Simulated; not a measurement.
# AgI: optics and band edges

What do the bands imply for light and for carriers? Levels are solved on a fine mesh after the ground state. Runs: reference run (LAPW); unstrained (LAPW); under -2 GPa (LAPW); under 2 GPa (LAPW); under 4 GPa (LAPW); under 7 GPa (LAPW); under 10 GPa (LAPW); under 15 GPa (LAPW). Companion runs by PAW are cited.

Computed with an electronic-structure code (DFT LDA, all-electron LAPW, scalar-relativistic unless said, unless a step's input says otherwise).

**1. The structure to begin with**

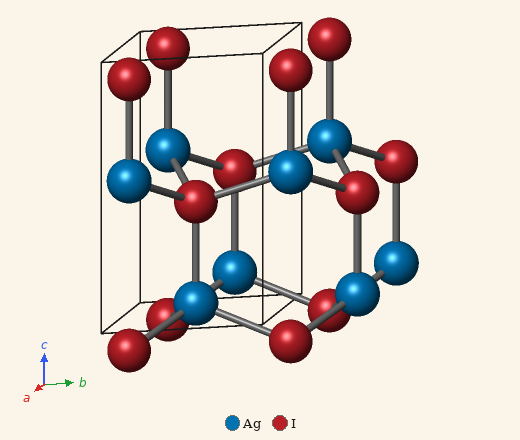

Start, viewed slightly off an axis; silver blue, iodine red. 2×2×1 cells are drawn.

As a file:

```
Ag I
1.0
     4.48499    0.00000    0.00000
    -2.24249    3.88412    0.00000
     0.00000    0.00000    7.34057
Ag I
2 2
Direct
  0.66667 0.33333 0.62773
  0.33333 0.66667 0.12773
  0.66667 0.33333 0.00227
  0.33333 0.66667 0.50227
```

Cartesian axes are those of the input's lattice vectors. The structure goes back to a database entry.

**2. Reference run, fine mesh, LAPW**

input.yaml

```yaml
crystal:
  lattice:
    - [4.48498969141, 0.0, 0.0]
    - [-2.24249484571, 3.88411500847, 0.0]
    - [0.0, 0.0, 7.34057451339]
  atoms:
    - { symbol: Ag, position: [0.666666666667, 0.333333333333, 0.627726514545] }
    - { symbol: Ag, position: [0.333333333333, 0.666666666667, 0.127726514545] }
    - { symbol: I, position: [0.666666666667, 0.333333333333, 0.002273485455] }
    - { symbol: I, position: [0.333333333333, 0.666666666667, 0.502273485455] }
kpoints:
  mp_grid: { grid: [6, 6, 4] }
scf:
  occupations: { method: fixed }
hamiltonian:
  xc: lda
  pseudopotentials: { kind: all_electron, lapw: { basis_error: 0.001 } }
output:
  forces: true
  stress: true
  eigenvalues: true
  eigenstates:
    nscf_kmesh: { grid: [10, 10, 6] }
    de_dk: true
    e_range: [-9, 11.09145552181]
checkpoint:
  write: ck
  write_wavefunctions: false
```

Command:

```bash
$ dft run input.yaml --threads 1 --pin off --max-ram 3072MiB --backend cpu --events-out ev --progress --plain --runs-dir out
```

The log of the run, cut to the lines that bear on the results:

```text
LAPW: plane waves up to 8.314 Å⁻¹, error target 1.0e-3 eV per atom; small_component_spin mean_spin; Ag in spheres of 1.388 Å, 19 of its electrons in bands, Dirac shells []; I in spheres of 1.361 Å, 25 of its electrons in bands, Dirac shells [] (how accurate: [...]
Pseudopotentials: kind: all_electron
Pseudopotential: Ag, LAPW, valence charge 19, lapw/all_electron/scalar/gaussian/Ag, Koelling and Harmon's equation, gaussian nucleus
Pseudopotential: I, LAPW, valence charge 25, lapw/all_electron/scalar/gaussian/I, Koelling and Harmon's equation, gaussian nucleus
Functional definition: SPW92
[...]
davidson cushion auto → on  (no smearing: the cushion is to keep the highest requested band from converging to the state above it; pin scf.eigensolver.cushion to override)
Crystal: 4 atoms, lattice volume = 127.874 Å³
Basis set: ecut = 263.37875861283413 eV, 1237 PW (Γ), exchange–correlation at level 2
Bands: 53, of which v1, the nominal top of the filled ones, is band 44 counted from 1 (43 counted from 0)
Symmetry: 12 space group operations
Space group: P63mc (ITA 186), of the structure as read, at distance tolerance 5.0e-5 Å
k-points: 21 of 144 (time reversal used)
[...]
SCF iter   1: F=—  HF=-676018.928665 eV  |F-HF|=—  |Δ(HF+E_count)|=         —  Δρ=1.19e-2  dr2=2.08e-1  ethr=2.32e-4  ⟨swp⟩=3.0  Hψ=7451  notcnv=0
[...]
SCF iter  13: F=-676018.692319 eV  HF=-676018.692319 eV  |F-HF|=2.33e-10  |Δ(HF+E_count)|=  4.66e-10  Δρ=3.76e-8  dr2=4.28e-12  ethr=5.93e-12 (applied; sched 1.00e-12)  ⟨swp⟩=2.0  Hψ=3381  notcnv=0
[...]
NSCF: frozen V_eff on 56 k-points
SCF converged after 13 iterations
Free energy (F): -676018.692319 eV
[...]
E sigma→0 (E₀):  -676018.692319 eV
Fermi energy:    8.945755 eV
[...]
--- Forces (eV/Å), atoms counted from 1 ---
  atom   1  Ag    -0.00000000     0.00000000     0.00099734
  atom   2  Ag     0.00000000     0.00000000     0.00099734
  atom   3  I     -0.00000000    -0.00000000    -0.00099744
  atom   4  I      0.00000000     0.00000000    -0.00099744
[...]
--- Stress (GPa, compression-positive) ---
        0.025981       0.000000      -0.000000
        0.000000       0.025981       0.000000
       -0.000000       0.000000       0.012622
  P = ⅓ Tr σ = 0.0215 GPa (0.215 kbar)
--- Band table (eV; the first three rows and the last of 21) ---
[...]
--- Fermi surface from the table of eigenstates not read: on its mesh, or on one of the eight of every second point, the electrons fill whole bands (an insulator's do; a metal wants a denser output.eigenstates.nscf_kmesh) ---
```

Run time: 79 s. Hardware: 1 thread of Intel Xeon 6975P-C (Granite Rapids), shared host; peak memory 0.54 GiB.

On the fine mesh the gap is 1.089 eV and the least direct gap 1.089 eV.

**3. Reference run, band extrema, LAPW**

input.yaml

```yaml
crystal:
  lattice:
    - [4.48498969141, 0.0, 0.0]
    - [-2.24249484571, 3.88411500847, 0.0]
    - [0.0, 0.0, 7.34057451339]
  atoms:
    - { symbol: Ag, position: [0.666666666667, 0.333333333333, 0.627726514545] }
    - { symbol: Ag, position: [0.333333333333, 0.666666666667, 0.127726514545] }
    - { symbol: I, position: [0.666666666667, 0.333333333333, 0.002273485455] }
    - { symbol: I, position: [0.333333333333, 0.666666666667, 0.502273485455] }
kpoints:
  mp_grid: { grid: [6, 6, 4] }
scf:
  occupations: { method: fixed }
hamiltonian:
  xc: lda
  pseudopotentials: { kind: all_electron, lapw: { basis_error: 0.001 } }
output:
  eigenstates:
    kpoints:
      - [0.0, 0.0, 0.0]
      - [0.003569041, -0.001784521, 0.0]
      - [0.007138083, -0.003569041, 0.0]
      - [0.014276166, -0.007138083, 0.0]
      - [0.0, 0.003090881, 0.0]
      - [0.0, 0.006181761, 0.0]
      - [0.0, 0.012363522, 0.0]
      - [0.0, 0.0, 0.005841444]
      - [0.0, 0.0, 0.011682887]
      - [0.0, 0.0, 0.023365774]
      - [0.002523693, 0.000923736, 0.0]
      - [0.005047387, 0.001847472, 0.0]
      - [0.010094773, 0.003694944, 0.0]
      - [0.002523693, -0.001261847, 0.004130524]
      - [0.005047387, -0.002523693, 0.008261049]
      - [0.010094773, -0.005047387, 0.016522098]
      - [0.0, 0.002185583, 0.004130524]
      - [0.0, 0.004371165, 0.008261049]
      - [0.0, 0.00874233, 0.016522098]
      - [0.002060587, 0.000754227, 0.003372559]
      - [0.004121174, 0.001508454, 0.006745118]
      - [0.008242348, 0.003016909, 0.013490236]
      - [0.0, 0.0, 0.0]
      - [0.003569041, -0.001784521, 0.0]
      - [0.007138083, -0.003569041, 0.0]
      - [0.014276166, -0.007138083, 0.0]
      - [0.0, 0.003090881, 0.0]
      - [0.0, 0.006181761, 0.0]
      - [0.0, 0.012363522, 0.0]
      - [0.0, 0.0, 0.005841444]
      - [0.0, 0.0, 0.011682887]
      - [0.0, 0.0, 0.023365774]
      - [0.002523693, 0.000923736, 0.0]
      - [0.005047387, 0.001847472, 0.0]
      - [0.010094773, 0.003694944, 0.0]
      - [0.002523693, -0.001261847, 0.004130524]
      - [0.005047387, -0.002523693, 0.008261049]
      - [0.010094773, -0.005047387, 0.016522098]
      - [0.0, 0.002185583, 0.004130524]
      - [0.0, 0.004371165, 0.008261049]
      - [0.0, 0.00874233, 0.016522098]
      - [0.002060587, 0.000754227, 0.003372559]
      - [0.004121174, 0.001508454, 0.006745118]
      - [0.008242348, 0.003016909, 0.013490236]
    de_dk: true
    e_range: [-3, 4.088777535561]
checkpoint:
  read: ck
  post_process_only: true
```

Command:

```bash
$ dft run input.yaml --threads 1 --pin off --max-ram 3072MiB --backend cpu --events-out ev --progress --plain --runs-dir out
```

The log of the run, cut to the lines that bear on the results:

```text
LAPW: plane waves up to 8.314 Å⁻¹, error target 1.0e-3 eV per atom; small_component_spin mean_spin; Ag in spheres of 1.388 Å, 19 of its electrons in bands, Dirac shells []; I in spheres of 1.361 Å, 25 of its electrons in bands, Dirac shells [] (how accurate: [...]
[... 4 set-up lines as earlier in the session ...]
[...]
Crystal: 4 atoms, lattice volume = 127.874 Å³
Basis set: ecut = 263.37875861283413 eV, 1237 PW (Γ), exchange–correlation at level 2
Bands: 53, of which v1, the nominal top of the filled ones, is band 44 counted from 1 (43 counted from 0)
[... 2 set-up lines as earlier in the session ...]
k-points: 21 of 144 (time reversal used)
[...]
Stability of the state it starts from, as read at its close in the unpolarized treatment: not read negative (Ritz values of 1 − χ₀K, real part plus size of imaginary part, from 0.97 to 0.98, by its mixing steps under the symmetry group of the SCF that read it)
[...]
NSCF: frozen V_eff on 21 k-points
SCF 1: post-processed at a frozen density
NSCF: frozen V_eff on 44 k-points
post-processed at a frozen density (a non-self-consistent diagonalisation pass)
Frozen density: held to its close (this run's Kohn–Sham map moves it by 0.980 times the closing residual that it is held to, a close tighter than 2.5e-8 e/Å³ being held as that figure; up to 4 times is held)
Free energy (F): -676018.692319 eV
[...]
E sigma→0 (E₀):  -676018.692319 eV
Fermi energy:    8.945755 eV
[...]
--- Band table (eV; the first three rows and the last of 21) ---
[...]
```

It took 38 s on 1 thread of Intel Xeon 6975P-C (Granite Rapids), shared host; peak memory 0.51 GiB.

Band extrema and masses (electron masses, negative for holes; branches count from the edge):

| side | k | valleys | level (eV) | direction | branch | mass |
| --- | --- | --- | --- | --- | --- | --- |
| conduction | Γ | 1 | 1.089 | 100 | 1 | 0.138 |
| conduction | Γ | 1 | 1.089 | 010 | 1 | 0.138 |
| conduction | Γ | 1 | 1.089 | 001 | 1 | 0.131 |
| conduction | Γ | 1 | 1.089 | 110 | 1 | 0.138 |
| conduction | Γ | 1 | 1.089 | 111 | 1 | 0.135 |
| valence | Γ | 1 | 0.000 | 100 | 1 | -1.280 |
| valence | Γ | 1 | 0.000 | 100 | 2 | -0.144 |
| valence | Γ | 1 | -0.087 | 100 | 3 | -1.244 |
| valence | Γ | 1 | 0.000 | 010 | 1 | -1.280 |
| valence | Γ | 1 | 0.000 | 010 | 2 | -0.144 |
| valence | Γ | 1 | -0.087 | 010 | 3 | -1.244 |
| valence | Γ | 1 | 0.000 | 001 | 1 | -1.248 |
| valence | Γ | 1 | 0.000 | 001 | 2 | -1.248 |
| valence | Γ | 1 | -0.087 | 001 | 3 | -0.133 |
| valence | Γ | 1 | 0.000 | 110 | 1 | -1.280 |
| valence | Γ | 1 | 0.000 | 110 | 2 | -0.144 |
| valence | Γ | 1 | -0.087 | 110 | 3 | -1.244 |
| valence | Γ | 1 | 0.000 | 111 | 1 | -1.269 |
| valence | Γ | 1 | 0.000 | 111 | 2 | -0.205 |
| valence | Γ | 1 | -0.087 | 111 | 3 | -0.328 |

**4. Unstrained, LAPW**

input.yaml

```yaml
crystal:
  lattice:
    - [4.48498969141, 0.0, 0.0]
    - [-2.24249484571, 3.88411500847, 0.0]
    - [0.0, 0.0, 7.34057451339]
  atoms:
    - { symbol: Ag, position: [0.666666666667, 0.333333333333, 0.627726514545] }
    - { symbol: Ag, position: [0.333333333333, 0.666666666667, 0.127726514545] }
    - { symbol: I, position: [0.666666666667, 0.333333333333, 0.002273485455] }
    - { symbol: I, position: [0.333333333333, 0.666666666667, 0.502273485455] }
kpoints:
  mp_grid: { grid: [6, 6, 4] }
scf:
  occupations: { method: fixed }
  convergence: { dr2_threshold: 1.0e-10 }
hamiltonian:
  xc: lda
  pseudopotentials: { kind: all_electron, lapw: { basis_error: 0.0005 } }
output:
  forces: true
  stress: true
  eigenstates:
    kpoints:
      - [0.0, 0.0, 0.0]
      - [0.0, 0.0, -0.5]
      - [-0.5, 0.0, 0.0]
      - [-0.5, 0.5, 0.0]
      - [0.0, -0.5, 0.0]
      - [-0.5, 0.0, -0.5]
      - [-0.5, 0.5, -0.5]
      - [0.0, -0.5, -0.5]
  eigenvalues: true
```

Command:

```bash
$ dft run input.yaml --threads 1 --pin off --max-ram 3072MiB --backend cpu --events-out ev --progress --plain --runs-dir out
```

The log of the run, cut to the lines that bear on the results:

```text
LAPW: plane waves up to 8.631 Å⁻¹, error target 5.0e-4 eV per atom; small_component_spin mean_spin; Ag in spheres of 1.385 Å, 29 of its electrons in bands, Dirac shells []; I in spheres of 1.363 Å, 25 of its electrons in bands, Dirac shells [] (how accurate: [...]
[... 1 set-up line as earlier in the session ...]
Pseudopotential: Ag, LAPW, valence charge 29, lapw/all_electron/scalar/gaussian/Ag, Koelling and Harmon's equation, gaussian nucleus
[... 2 set-up lines as earlier in the session ...]
[...]
davidson cushion auto → on  (no smearing: the cushion is to keep the highest requested band from converging to the state above it; pin scf.eigensolver.cushion to override)
Crystal: 4 atoms, lattice volume = 127.874 Å³
[...]
the basis was enlarged: its passes take 159.0 KiB over the memory plan, 1 of 1 planned eigensolver slots
[...]
SCF iter  12: F=-676018.693073 eV  HF=-676018.693073 eV  |F-HF|=1.16e-10  |Δ(HF+E_count)|=  3.49e-10  Δρ=8.58e-8  dr2=1.71e-11  ethr=1.51e-11 (applied; sched 1.00e-12)  ⟨swp⟩=2.0  Hψ=4137  notcnv=0
[...]
NSCF: frozen V_eff on 8 k-points
SCF converged after 12 iterations
Free energy (F): -676018.693073 eV
[...]
E sigma→0 (E₀):  -676018.693073 eV
Fermi energy:    8.945738 eV
[...]
--- Forces (eV/Å), atoms counted from 1 ---
  atom   1  Ag    -0.00000000    -0.00000000     0.00099661
  atom   2  Ag     0.00000000     0.00000000     0.00099661
  atom   3  I     -0.00000000    -0.00000000    -0.00099668
  atom   4  I      0.00000000     0.00000000    -0.00099668
[...]
--- Stress (GPa, compression-positive) ---
        0.024550       0.000000      -0.000000
        0.000000       0.024550       0.000000
       -0.000000       0.000000       0.011145
  P = ⅓ Tr σ = 0.0201 GPa (0.201 kbar)
--- Band table (eV; the first three rows and the last of 21) ---
[...]
```

Run time: 69 s. Hardware: 1 thread of Intel Xeon 6975P-C (Granite Rapids), shared host; peak memory 0.57 GiB.

Gap on the 6×6×4 mesh: 1.0888 eV.

**5. Under -2 GPa, LAPW**

input.yaml

```yaml
crystal:
  lattice:
    - [4.57480708521, 0.0, 0.0]
    - [-2.28740354261, 3.9618991532, 0.0]
    - [0.0, 0.0, 7.46982947171]
  atoms:
    - { symbol: Ag, position: [0.666666666667, 0.333333333333, 0.627335066769] }
    - { symbol: Ag, position: [0.333333333333, 0.666666666667, 0.127335066769] }
    - { symbol: I, position: [0.666666666667, 0.333333333333, 0.002664933231] }
    - { symbol: I, position: [0.333333333333, 0.666666666667, 0.502664933231] }
kpoints:
  mp_grid: { grid: [6, 6, 4] }
scf:
  occupations: { method: fixed }
  convergence: { dr2_threshold: 1.0e-10 }
hamiltonian:
  xc: lda
  pseudopotentials: { kind: all_electron, lapw: { basis_error: 0.0005 } }
output:
  forces: true
  stress: true
  eigenstates:
    kpoints:
      - [0.0, 0.0, 0.0]
      - [0.0, 0.0, -0.5]
      - [-0.5, 0.0, 0.0]
      - [-0.5, 0.5, 0.0]
      - [0.0, -0.5, 0.0]
      - [-0.5, 0.0, -0.5]
      - [-0.5, 0.5, -0.5]
      - [0.0, -0.5, -0.5]
  eigenvalues: true
```

Command:

```bash
$ dft run input.yaml --threads 1 --pin off --max-ram 3072MiB --backend cpu --events-out ev --progress --plain --runs-dir out
```

The log of the run, cut to the lines that bear on the results:

```text
LAPW: plane waves up to 8.433 Å⁻¹, error target 5.0e-4 eV per atom; small_component_spin mean_spin; Ag in spheres of 1.414 Å, 29 of its electrons in bands, Dirac shells []; I in spheres of 1.386 Å, 25 of its electrons in bands, Dirac shells [] (how accurate: [...]
[... 4 set-up lines as earlier in the session ...]
[...]
davidson cushion auto → on  (no smearing: the cushion is to keep the highest requested band from converging to the state above it; pin scf.eigensolver.cushion to override)
Crystal: 4 atoms, lattice volume = 135.390 Å³
[...]
the basis was enlarged: its passes take 85.9 KiB over the memory plan, 1 of 1 planned eigensolver slots
[...]
SCF iter  12: F=-676018.643506 eV  HF=-676018.643506 eV  |F-HF|=0.00e0  |Δ(HF+E_count)|=  4.66e-10  Δρ=8.55e-8  dr2=1.88e-11  ethr=1.51e-11 (applied; sched 1.00e-12)  ⟨swp⟩=2.0  Hψ=4137  notcnv=0
[...]
NSCF: frozen V_eff on 8 k-points
SCF converged after 12 iterations
Free energy (F): -676018.643506 eV
[...]
E sigma→0 (E₀):  -676018.643506 eV
Fermi energy:    7.980739 eV
[...]
--- Forces (eV/Å), atoms counted from 1 ---
  atom   1  Ag     0.00000000    -0.00000000    -0.00065230
  atom   2  Ag     0.00000000     0.00000000    -0.00065230
  atom   3  I      0.00000000    -0.00000000     0.00065227
  atom   4  I     -0.00000000     0.00000000     0.00065227
[...]
--- Stress (GPa, compression-positive) ---
       -2.006360       0.000000       0.000000
       -0.000000      -2.006360      -0.000000
        0.000000      -0.000000      -2.004925
  P = ⅓ Tr σ = -2.0059 GPa (-20.059 kbar)
--- Band table (eV; the first three rows and the last of 21) ---
[...]
```

It took 72 s on 1 thread of Intel Xeon 6975P-C (Granite Rapids), shared host; peak memory 0.57 GiB.

Gap on the 6×6×4 mesh: 1.0829 eV.

**6. Under 2 GPa, LAPW**

input.yaml

```yaml
crystal:
  lattice:
    - [4.41715292285, 0.0, 0.0]
    - [-2.20857646143, 3.82536664359, 0.0]
    - [0.0, 0.0, 7.2484537556]
  atoms:
    - { symbol: Ag, position: [0.666666666667, 0.333333333333, 0.628197184402] }
    - { symbol: Ag, position: [0.333333333333, 0.666666666667, 0.128197184402] }
    - { symbol: I, position: [0.666666666667, 0.333333333333, 0.001802815598] }
    - { symbol: I, position: [0.333333333333, 0.666666666667, 0.501802815598] }
kpoints:
  mp_grid: { grid: [6, 6, 4] }
scf:
  occupations: { method: fixed }
  convergence: { dr2_threshold: 1.0e-10 }
hamiltonian:
  xc: lda
  pseudopotentials: { kind: all_electron, lapw: { basis_error: 0.0005 } }
output:
  forces: true
  stress: true
  eigenstates:
    kpoints:
      - [0.0, 0.0, 0.0]
      - [0.0, 0.0, -0.5]
      - [-0.5, 0.0, 0.0]
      - [-0.5, 0.5, 0.0]
      - [0.0, -0.5, 0.0]
      - [-0.5, 0.0, -0.5]
      - [-0.5, 0.5, -0.5]
      - [0.0, -0.5, -0.5]
  eigenvalues: true
```

Command:

```bash
$ dft run input.yaml --threads 1 --pin off --max-ram 3072MiB --backend cpu --events-out ev --progress --plain --runs-dir out
```

The log of the run, cut to the lines that bear on the results:

```text
LAPW: plane waves up to 8.787 Å⁻¹, error target 5.0e-4 eV per atom; small_component_spin mean_spin; Ag in spheres of 1.364 Å, 29 of its electrons in bands, Dirac shells []; I in spheres of 1.345 Å, 25 of its electrons in bands, Dirac shells [] (how accurate: [...]
[... 4 set-up lines as earlier in the session ...]
[...]
davidson cushion auto → on  (no smearing: the cushion is to keep the highest requested band from converging to the state above it; pin scf.eigensolver.cushion to override)
Crystal: 4 atoms, lattice volume = 122.479 Å³
[...]
the basis was enlarged: its passes take 159.0 KiB over the memory plan, 1 of 1 planned eigensolver slots
[...]
SCF iter  12: F=-676018.660379 eV  HF=-676018.660379 eV  |F-HF|=2.33e-10  |Δ(HF+E_count)|=   1.16e-9  Δρ=7.91e-8  dr2=1.36e-11  ethr=1.51e-11 (applied; sched 1.00e-12)  ⟨swp⟩=2.0  Hψ=4137  notcnv=0
[...]
NSCF: frozen V_eff on 8 k-points
SCF converged after 12 iterations
Free energy (F): -676018.660379 eV
[...]
E sigma→0 (E₀):  -676018.660379 eV
Fermi energy:    9.714319 eV
[...]
--- Forces (eV/Å), atoms counted from 1 ---
  atom   1  Ag    -0.00000000    -0.00000000     0.00079960
  atom   2  Ag     0.00000000     0.00000000     0.00079960
  atom   3  I      0.00000000    -0.00000000    -0.00079969
  atom   4  I     -0.00000000     0.00000000    -0.00079969
[...]
--- Stress (GPa, compression-positive) ---
        2.010112       0.000000      -0.000000
        0.000000       2.010112      -0.000000
       -0.000000      -0.000000       2.015764
  P = ⅓ Tr σ = 2.0120 GPa (20.120 kbar)
--- Band table (eV; the first three rows and the last of 21) ---
[...]
```

Run time: 77 s. Hardware: 1 thread of Intel Xeon 6975P-C (Granite Rapids), shared host; peak memory 0.57 GiB.

Gap on the 6×6×4 mesh: 1.0962 eV.

**7. Under 4 GPa, LAPW**

input.yaml

```yaml
crystal:
  lattice:
    - [4.35616748313, 0.0, 0.0]
    - [-2.17808374157, 3.77255170353, 0.0]
    - [0.0, 0.0, 7.19108225419]
  atoms:
    - { symbol: Ag, position: [0.666666666667, 0.333333333333, 0.629155324805] }
    - { symbol: Ag, position: [0.333333333333, 0.666666666667, 0.129155324805] }
    - { symbol: I, position: [0.666666666667, 0.333333333333, 0.000844675195] }
    - { symbol: I, position: [0.333333333333, 0.666666666667, 0.500844675195] }
kpoints:
  mp_grid: { grid: [6, 6, 4] }
scf:
  occupations: { method: fixed }
  convergence: { dr2_threshold: 1.0e-10 }
hamiltonian:
  xc: lda
  pseudopotentials: { kind: all_electron, lapw: { basis_error: 0.0005 } }
output:
  forces: true
  stress: true
  eigenstates:
    kpoints:
      - [0.0, 0.0, 0.0]
      - [0.0, 0.0, -0.5]
      - [-0.5, 0.0, 0.0]
      - [-0.5, 0.5, 0.0]
      - [0.0, -0.5, 0.0]
      - [-0.5, 0.0, -0.5]
      - [-0.5, 0.5, -0.5]
      - [0.0, -0.5, -0.5]
  eigenvalues: true
```

Command:

```bash
$ dft run input.yaml --threads 1 --pin off --max-ram 3072MiB --backend cpu --events-out ev --progress --plain --runs-dir out
```

The log of the run, cut to the lines that bear on the results:

```text
LAPW: plane waves up to 8.927 Å⁻¹, error target 5.0e-4 eV per atom; small_component_spin mean_spin; Ag in spheres of 1.344 Å, 29 of its electrons in bands, Dirac shells []; I in spheres of 1.328 Å, 25 of its electrons in bands, Dirac shells [] (how accurate: [...]
[... 4 set-up lines as earlier in the session ...]
[...]
davidson cushion auto → on  (no smearing: the cushion is to keep the highest requested band from converging to the state above it; pin scf.eigensolver.cushion to override)
Crystal: 4 atoms, lattice volume = 118.177 Å³
[...]
the basis was enlarged: its passes take 159.0 KiB over the memory plan, 1 of 1 planned eigensolver slots
[...]
SCF iter  12: F=-676018.580409 eV  HF=-676018.580409 eV  |F-HF|=3.49e-10  |Δ(HF+E_count)|=  1.16e-10  Δρ=7.05e-8  dr2=1.02e-11  ethr=1.51e-11 (applied; sched 1.00e-12)  ⟨swp⟩=2.0  Hψ=4137  notcnv=0
[...]
NSCF: frozen V_eff on 8 k-points
SCF converged after 12 iterations
Free energy (F): -676018.580409 eV
[...]
E sigma→0 (E₀):  -676018.580409 eV
Fermi energy:    10.379846 eV
[...]
--- Forces (eV/Å), atoms counted from 1 ---
  atom   1  Ag    -0.00000000    -0.00000000     0.00101746
  atom   2  Ag     0.00000000     0.00000000     0.00101746
  atom   3  I     -0.00000000    -0.00000000    -0.00101762
  atom   4  I      0.00000000     0.00000000    -0.00101762
[...]
--- Stress (GPa, compression-positive) ---
        4.014506      -0.000000       0.000000
       -0.000000       4.014506       0.000000
        0.000000       0.000000       4.020131
  P = ⅓ Tr σ = 4.0164 GPa (40.164 kbar)
--- Band table (eV; the first three rows and the last of 21) ---
[...]
```

Wall time 77 s (1 thread of Intel Xeon 6975P-C (Granite Rapids), shared host); peak memory 0.58 GiB.

Gap on the 6×6×4 mesh: 1.1008 eV.

(Part 1 of 2 ends here.)
